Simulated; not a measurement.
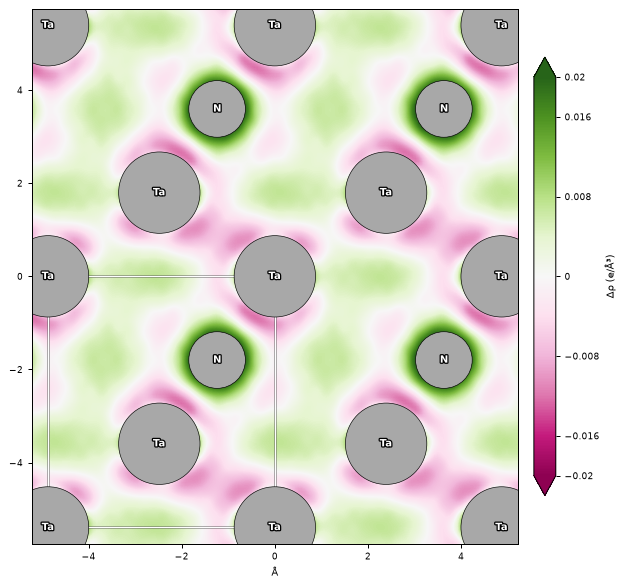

Ta2N. Difference of the valence pseudo-densities of two functionals at the same geometry, on the (110) plane of the calculation cell: r2SCAN0 less HSESOL.

Space group P-3m1; a cell that goes back to a database of computed crystals (as listed there, or changed since), not necessarily the ambient phase.

Both computed with an electronic-structure code (plane waves, PAW), on the same k-point mesh. Grey discs cover the atomic cores.

Q: Where does the change of functional move the electrons?

A: Against HSESOL, r2SCAN0 gives less density around Ta (−0.005 e/Å³ on average at 1.2 Å from the nucleus), more density around N (+0.011 e/Å³ on average at 0.8 Å from the nucleus), more density in the space between the atoms (+0.004 e/Å³ on average) and a change of −0.009 e/Å³ at the midpoint of Ta–N and −0.007 e/Å³ at the midpoint of Ta–Ta.

Time and hardware: of two timed runs behind this (inputs of 3 atoms), the shorter took 25 s of wall time and the longer 31 s, on one NVIDIA H100 GPU, with 2 threads of AMD EPYC 7R13 (Zen 3). The hosts were shared, and the program was a development build.
